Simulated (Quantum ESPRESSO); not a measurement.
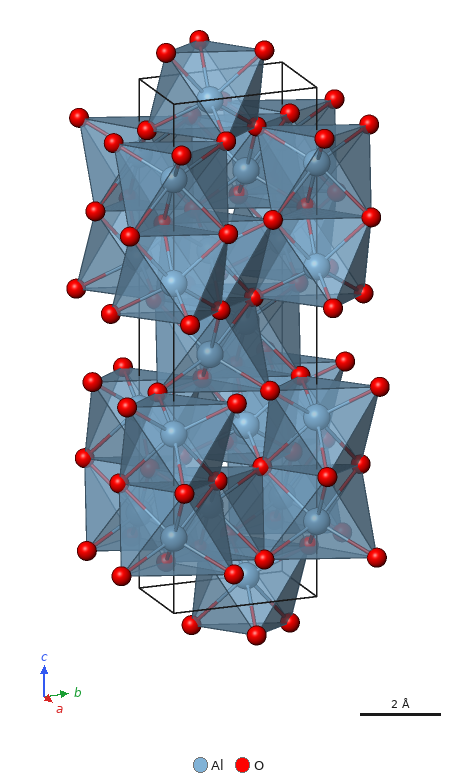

Fig. 1: The input geometry (polyhedral view of the cell 3 times as large as that of the calculation, set on its symmetry axes, seen slightly off an axis; polyhedra are completed across the faces of the cell).

## Run report: Al₂O₃, single-point calculation

- system: Al₂O₃ (R-3c, 10 atoms in the cell)
- method: Kohn-Sham DFT of a periodic cell, PBE, PseudoDojo 0.5 SR PBE stringent, no spin polarisation (Quantum ESPRESSO 7.5)

The structure derives from an entry of the Crystallography Open Database.

## The program's output
```
This program is part of the open-source Quantum ESPRESSO suite
     for quantum simulation of materials; please cite
         "P. Giannozzi et al., J. Phys.:Condens. Matter 21 395502 (2009);
         "P. Giannozzi et al., J. Phys.:Condens. Matter 29 465901 (2017);
         "P. Giannozzi et al., J. Chem. Phys. 152 154105 (2020);
          URL
     in publications or presentations arising from this work. More details at

     Message from routine setup:
     using ibrav=0 with symmetry is DISCOURAGED, use correct ibrav instead

     G-vector sticks info
     --------------------
     sticks:   dense  smooth     PW     G-vecs:    dense   smooth      PW
     Sum        2263    2263    641                68557    68557   10371

     Using Slab Decomposition

     bravais-lattice index     =            0
     lattice parameter (alat)  =       9.6947  a.u.
     unit-cell volume          =     573.7299 (a.u.)^3
     number of atoms/cell      =           10
     number of atomic types    =            2
     number of electrons       =        48.00
     number of Kohn-Sham states=           33
     kinetic-energy cutoff     =      92.0000  Ry
     charge density cutoff     =     368.0000  Ry
     scf convergence threshold =      2.0E-09
     mixing beta               =       0.5000
     number of iterations used =            8  plain     mixing
     Exchange-correlation= PBE
                           (   1   4   3   4   0   0   0)

     celldm(1)=   9.694717  celldm(2)=   0.000000  celldm(3)=   0.000000
     celldm(4)=   0.000000  celldm(5)=   0.000000  celldm(6)=   0.000000

     crystal axes: (cart. coord. in units of alat)
               a(1) = (   0.463966   0.267871   0.844382 )
               a(2) = (  -0.463966   0.267871   0.844382 )
               a(3) = (   0.000000  -0.535742   0.844382 )

     reciprocal axes: (cart. coord. in units 2 pi/alat)
               b(1) = (  1.077665  0.622190  0.394766 )
               b(2) = ( -1.077665  0.622190  0.394766 )
               b(3) = (  0.000000 -1.244380  0.394766 )

     PseudoPot. # 1 for Al read from file:
     Al.upf
     Pseudo is Norm-conserving + core correction, Zval =  3.0
     Generated using ONCVPSP code by D. R. Hamann
     Using radial grid of 1876 points,  6 beta functions with:
                l(1) =   0
                l(2) =   0
                l(3) =   1
                l(4) =   1
                l(5) =   2
                l(6) =   2

     PseudoPot. # 2 for O  read from file:
     O.upf
     Pseudo is Norm-conserving + core correction, Zval =  6.0
     Generated using ONCVPSP code by D. R. Hamann
     Using radial grid of  936 points,  5 beta functions with:
                l(1) =   0
                l(2) =   0
                l(3) =   1
                l(4) =   1
                l(5) =   2

     atomic species   valence    mass     pseudopotential
     Al                3.00    26.98150     Al( 1.00)
     O                 6.00    15.99900     O ( 1.00)

     12 Sym. Ops., with inversion, found ( 6 have fractional translation)

   Cartesian axes

     site n.     atom                  positions (alat units)
         1        Al     tau(   1) = (   0.0000000  -0.0000000   2.1586450  )
         2        Al     tau(   2) = (   0.0000000  -0.0000000   1.6410728  )
         3        Al     tau(   3) = (  -0.0000000  -0.0000000   0.3745002  )
         4        Al     tau(   4) = (   0.0000000  -0.0000000   0.8920724  )
         5        O      tau(   5) = (  -0.3216770  -0.0214190   1.0554772  )
         6        O      tau(   6) = (   0.1422891   0.2892900   1.0554772  )
         7        O      tau(   7) = (   0.1793879  -0.2678710   1.0554772  )
         8        O      tau(   8) = (   0.3216770   0.0214190   1.4776680  )
         9        O      tau(   9) = (  -0.1422891  -0.2892900   1.4776680  )
        10        O      tau(  10) = (  -0.1793879   0.2678710   1.4776680  )

     number of k points=    13  Methfessel-Paxton smearing, width (Ry)=  0.0037
                       cart. coord. in units 2pi/alat
        k(    1) = (   0.0000000   0.0000000   0.0000000), wk =   0.0312500
        k(    2) = (   0.0000000  -0.3110950   0.0986915), wk =   0.1875000
        k(    3) = (   0.0000000   0.6221900  -0.1973831), wk =   0.0937500
        k(    4) = (  -0.2694162  -0.1555475   0.1973831), wk =   0.1875000
        k(    5) = (  -0.2694162   0.7777375  -0.0986915), wk =   0.3750000
        k(    6) = (  -0.2694162   0.4666425   0.0000000), wk =   0.1875000
        k(    7) = (   0.5388324   0.3110950  -0.3947662), wk =   0.0937500
        k(    8) = (   0.0000000   0.0000000   0.2960746), wk =   0.0625000
        k(    9) = (   0.0000000   0.9332851   0.0000000), wk =   0.1875000
        k(   10) = (   0.0000000   0.6221900   0.0986915), wk =   0.1875000
        k(   11) = (   0.8082486   0.4666425  -0.2960746), wk =   0.1875000
        k(   12) = (   0.8082486   0.1555475  -0.1973831), wk =   0.1875000
        k(   13) = (   0.0000000   0.0000000  -0.5921492), wk =   0.0312500

     Dense  grid:    68557 G-vectors     FFT dimensions: (  60,  60,  60)

     Initial potential from superposition of free atoms

     starting charge      47.9902, renormalised to      48.0000
     Starting wfcs are   40 randomized atomic wfcs

     Self-consistent Calculation

     iteration #  1     ecut=    92.00 Ry     beta= 0.50
     Davidson diagonalization with overlap
     ethr =  1.00E-02,  avg # of iterations =  4.8

     total energy              =    -218.19411902 Ry
     estimated scf accuracy    <       1.98462522 Ry

     iteration #  2     ecut=    92.00 Ry     beta= 0.50
     Davidson diagonalization with overlap
     ethr =  4.13E-03,  avg # of iterations =  2.2

     total energy              =    -218.73910310 Ry
     estimated scf accuracy    <       0.17115770 Ry

     iteration #  3     ecut=    92.00 Ry     beta= 0.50
     Davidson diagonalization with overlap
     ethr =  3.57E-04,  avg # of iterations =  7.4

     total energy              =    -218.75896613 Ry
     estimated scf accuracy    <       0.01759886 Ry

     iteration #  4     ecut=    92.00 Ry     beta= 0.50
     Davidson diagonalization with overlap
     ethr =  3.67E-05,  avg # of iterations =  7.9

     total energy              =    -218.76169133 Ry
     estimated scf accuracy    <       0.00818121 Ry

     iteration #  5     ecut=    92.00 Ry     beta= 0.50
     Davidson diagonalization with overlap
     ethr =  1.70E-05,  avg # of iterations =  4.6

     total energy              =    -218.76272472 Ry
     estimated scf accuracy    <       0.00019690 Ry

     iteration #  6     ecut=    92.00 Ry     beta= 0.50
     Davidson diagonalization with overlap
     ethr =  4.10E-07,  avg # of iterations =  7.2

     total energy              =    -218.76283131 Ry
     estimated scf accuracy    <       0.00001164 Ry

     iteration #  7     ecut=    92.00 Ry     beta= 0.50
     Davidson diagonalization with overlap
     ethr =  2.42E-08,  avg # of iterations =  2.2

     total energy              =    -218.76282922 Ry
     estimated scf accuracy    <       0.00000786 Ry

     iteration #  8     ecut=    92.00 Ry     beta= 0.50
     Davidson diagonalization with overlap
     ethr =  1.64E-08,  avg # of iterations =  2.0

     total energy              =    -218.76283037 Ry
     estimated scf accuracy    <       0.00000013 Ry

     iteration #  9     ecut=    92.00 Ry     beta= 0.50
     Davidson diagonalization with overlap
     ethr =  2.76E-10,  avg # of iterations =  3.8

     End of self-consistent calculation

          k = 0.0000 0.0000 0.0000 (  8563 PWs)   bands (ev):

   -11.4626  -9.1267  -8.8473  -8.8473  -8.5297  -8.5297   0.8357   1.8363
     2.1855   2.1855   3.3123   3.4083   3.4083   4.4151   4.7735   6.2943
     6.2943   6.4271   6.4271   7.2327   7.2327   7.6789   7.6789   7.7232
    13.9781  16.8988  18.4919  19.2765  19.2765  19.4357  20.1279  20.1279
    20.1740

          k = 0.0000-0.3111 0.0987 (  8533 PWs)   bands (ev):

   -11.1449  -9.3851  -8.9256  -8.8953  -8.6677  -8.5625   1.1082   1.6240
     1.8170   2.6499   3.1443   3.5555   4.8157   5.0526   5.3910   5.6615
     5.9001   6.2877   6.3400   6.4112   6.9649   7.2795   7.5708   7.6119
    15.2213  17.8002  17.8902  18.5303  18.6992  19.1158  20.2518  20.4451
    20.5551

          k = 0.0000 0.6222-0.1974 (  8580 PWs)   bands (ev):

   -10.3114 -10.3114  -8.8630  -8.8630  -8.7342  -8.7342   1.3012   1.3012
     2.5415   2.5415   4.1456   4.1456   4.3199   4.3199   5.5282   5.5282
     6.1805   6.1805   6.3972   6.3972   6.8209   6.8209   7.4529   7.4529
    17.2097  17.2097  17.3922  17.3922  19.5312  19.5313  19.8712  19.8713
    20.5474

          k =-0.2694-0.1555 0.1974 (  8548 PWs)   bands (ev):

   -11.0621  -9.2789  -9.0662  -8.9054  -8.8528  -8.5019   1.3982   1.5309
     2.1948   2.8727   2.9883   3.5068   4.5588   5.1817   5.4261   5.5690
     5.7942   5.9992   6.3066   6.7443   6.7613   7.1348   7.4610   7.5574
    15.4826  17.8689  17.9122  18.4969  19.0178  19.2102  19.5848  20.3420
    20.9429

          k =-0.2694 0.7777-0.0987 (  8549 PWs)   bands (ev):

   -10.4415  -9.8154  -9.2223  -9.0418  -8.8948  -8.5043   1.6555   1.9243
     2.1765   2.8928   3.5843   3.6853   4.3764   4.5623   5.2808   5.5500
     6.0127   6.2827   6.3937   6.4901   6.7931   6.9533   7.3156   7.3752
    16.8053  17.5531  17.7019  18.1687  18.2435  18.7985  19.5071  20.3431
    20.6122

          k =-0.2694 0.4666 0.0000 (  8530 PWs)   bands (ev):

   -10.6498  -9.6925  -9.2489  -8.8230  -8.7453  -8.6785   1.4878   1.7183
     2.0424   2.6667   3.4091   3.5866   4.8278   5.1509   5.2198   5.7009
     6.0731   6.1038   6.2563   6.3302   6.8097   7.1322   7.4231   7.5530
    16.4720  17.2447  17.5737  18.1451  18.3399  18.8912  19.7896  20.4282
    20.7002

          k = 0.5388 0.3111-0.3948 (  8560 PWs)   bands (ev):

   -10.2924  -9.6325  -9.4043  -9.2217  -8.9764  -8.4828   1.5895   2.0302
     3.0115   3.1288   3.5180   3.8060   3.9553   4.4776   5.1875   5.4204
     5.9591   6.1890   6.3615   6.4306   6.7042   6.8100   6.9854   7.4690
    17.3920  17.4742  17.6710  18.1487  18.8872  19.0332  19.1297  20.5930
    20.6386

          k = 0.0000 0.0000 0.2961 (  8560 PWs)   bands (ev):

   -11.1931  -9.5721  -8.8109  -8.8109  -8.5859  -8.5859   1.6385   1.9194
     2.4393   2.4393   2.7962   3.8007   3.8007   4.7765   4.9234   5.3767
     5.3767   6.5343   6.5343   6.6203   7.2184   7.2184   7.6096   7.6096
    14.9545  16.9491  18.3377  19.3950  19.6212  19.6213  20.2189  20.4439
    20.4441

          k = 0.0000 0.9333 0.0000 (  8545 PWs)   bands (ev):

   -10.7298  -9.7651  -9.2510  -8.8990  -8.6741  -8.4827   1.6841   1.8970
     2.1867   3.1106   3.5133   3.6842   4.3565   4.6499   5.2426   5.4162
     5.4969   6.1947   6.3033   6.3848   6.8427   6.9917   7.2993   7.3147
    16.3069  17.7924  17.9903  18.7420  19.1303  19.1716  19.7623  20.3681
    20.7434

          k = 0.0000 0.6222 0.0987 (  8549 PWs)   bands (ev):

   -10.4099  -9.8676  -9.2553  -9.1068  -8.7058  -8.5679   1.3057   2.0987
     2.2667   2.8293   3.6377   3.8283   4.2803   5.2279   5.4059   5.4891
     5.6073   6.1172   6.3465   6.5588   6.5762   6.9874   7.2915   7.3424
    17.0440  17.2468  17.5481  18.0686  18.7203  19.6015  19.9278  20.1003
    20.4788

          k = 0.8082 0.4666-0.2961 (  8545 PWs)   bands (ev):

   -10.5141  -9.9602  -9.1802  -9.0570  -8.6747  -8.4966   1.7618   2.3146
     2.3703   3.1674   3.5396   3.9887   4.0200   4.5144   4.8608   5.3722
     5.6427   5.9515   6.1045   6.6504   6.7218   7.0273   7.1580   7.2132
    16.7873  17.5688  18.4728  18.8197  18.8652  19.1024  19.4898  20.1874
    20.9946

          k = 0.8082 0.1555-0.1974 (  8544 PWs)   bands (ev):

    -9.9880  -9.9880  -9.4287  -9.4287  -8.5826  -8.5826   1.9778   1.9778
     2.7084   2.7084   3.6533   3.6533   4.2392   4.2392   5.5490   5.5490
     5.8163   5.8163   6.5528   6.5528   6.8856   6.8856   7.1726   7.1726
    17.5626  17.5626  17.8522  17.8522  18.4189  18.4189  19.8081  19.8082
    21.0980

          k = 0.0000 0.0000-0.5921 (  8574 PWs)   bands (ev):

   -10.4641 -10.4641  -8.7083  -8.7083  -8.7083  -8.7083   2.1444   2.1444
     3.2885   3.2885   3.2885   3.2885   3.6592   3.6592   5.4738   5.4738
     5.7273   5.7273   5.7273   5.7273   7.3434   7.3434   7.3434   7.3434
    16.4219  16.4219  18.8450  18.8450  20.2063  20.2064  20.4564  20.4564
    20.4564

     the Fermi energy is    13.2078 ev

!    total energy              =    -218.76283044 Ry
     estimated scf accuracy    <          4.0E-10 Ry
     smearing contrib. (-TS)   =       0.00000000 Ry
     internal energy E=F+TS    =    -218.76283044 Ry

     The total energy is F=E-TS. E is the sum of the following terms:
     one-electron contribution =     -35.30567170 Ry
     hartree contribution      =      53.53998328 Ry
     xc contribution           =     -60.76719571 Ry
     ewald contribution        =    -176.22994631 Ry

     convergence has been achieved in   9 iterations

     Forces acting on atoms (cartesian axes, Ry/au):

     atom    1 type  1   force =     0.00000000   -0.00000000   -0.00210681
     atom    2 type  1   force =    -0.00000000    0.00000000    0.00210681
     atom    3 type  1   force =    -0.00000000    0.00000000    0.00210681
     atom    4 type  1   force =     0.00000000   -0.00000000   -0.00210681
     atom    5 type  2   force =    -0.00094505   -0.00163687   -0.00000000
     atom    6 type  2   force =    -0.00094505    0.00163687    0.00000000
     atom    7 type  2   force =     0.00189010   -0.00000000   -0.00000000
     atom    8 type  2   force =     0.00094505    0.00163687    0.00000000
     atom    9 type  2   force =     0.00094505   -0.00163687   -0.00000000
     atom   10 type  2   force =    -0.00189010    0.00000000   -0.00000000

     Total force =     0.006260     Total SCF correction =     0.000044

     Computing stress (Cartesian axis) and pressure

          total   stress  (Ry/bohr**3)                   (kbar)     P=       63.36
   0.00044540  -0.00000000  -0.00000000           65.52       -0.00       -0.00
  -0.00000000   0.00044540   0.00000000           -0.00       65.52        0.00
  -0.00000000   0.00000000   0.00040132           -0.00        0.00       59.04

=------------------------------------------------------------------------------=
   JOB DONE.
=------------------------------------------------------------------------------=
```

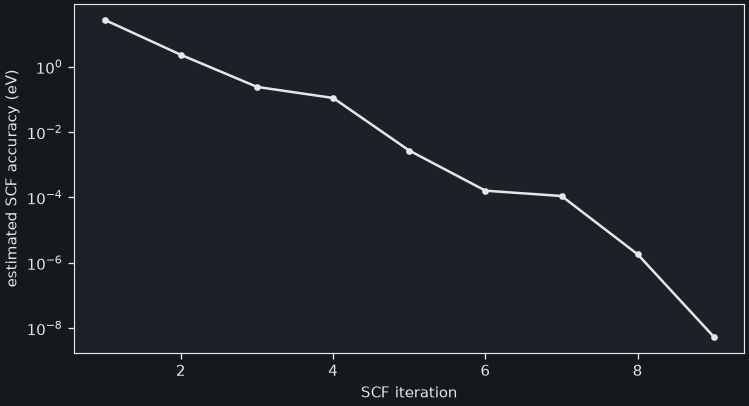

Fig. 2: Convergence of the self-consistent field: estimated SCF accuracy against the iteration. The field takes 9 iterations in all.

This output came from the following input.

## Input
```
&CONTROL
  calculation = 'scf'
  prefix = 'pwscf'
  outdir = './tmp'
  pseudo_dir = './pseudo'
  tprnfor = .true.
  tstress = .true.
  disk_io = 'nowf'
/
&SYSTEM
  ibrav = 0
  nat = 10
  ntyp = 2
  ecutwfc = 92
  nbnd = 33
  occupations = 'smearing'
  smearing = 'mp'
  degauss = 0.00367493
/
&ELECTRONS
  conv_thr = 2d-09
  electron_maxstep = 120
  mixing_beta = 0.5
/
ATOMIC_SPECIES
Al    26.9815 Al.upf
O     15.9990 O.upf
CELL_PARAMETERS angstrom
   2.3802500000    1.3742379782    4.3318666667
  -2.3802500000    1.3742379782    4.3318666667
   0.0000000000   -2.7484759565    4.3318666667
ATOMIC_POSITIONS crystal
Al     0.8521600000    0.8521600000    0.8521600000
Al     0.6478400000    0.6478400000    0.6478400000
Al     0.1478400000    0.1478400000    0.1478400000
Al     0.3521600000    0.3521600000    0.3521600000
O      0.0566800000    0.7500000000    0.4433200000
O      0.7500000000    0.4433200000    0.0566800000
O      0.4433200000    0.0566800000    0.7500000000
O      0.9433200000    0.2500000000    0.5566800000
O      0.2500000000    0.5566800000    0.9433200000
O      0.5566800000    0.9433200000    0.2500000000
K_POINTS automatic
4 4 4 0 0 0
```

Launched with:
```bash
OMP_NUM_THREADS=1 pw.x -in pw.in > pw.out
```

## Results in brief

| quantity | value |
| --- | --- |
| outcome | converged |
| space group (tolerance 0.01 Å) | R-3c (167) |
| electrons treated | 48 |
| free energy | −2976.4199 eV |
| Fermi energy | 13.208 eV |
| gap on the k-point mesh | 6.25 eV |
| pressure | 6.34 GPa |
| largest force (length of the vector) | 0.054 eV/Å |
| hardware | 1 thread of Arm Neoverse V2, 24 GiB of memory available, shared host |
| wall time | 65 s |
| peak memory | 0.17 GiB |

## Notes

The cell is under a pressure of 6.3 GPa at this level, so it is not at its equilibrium volume.
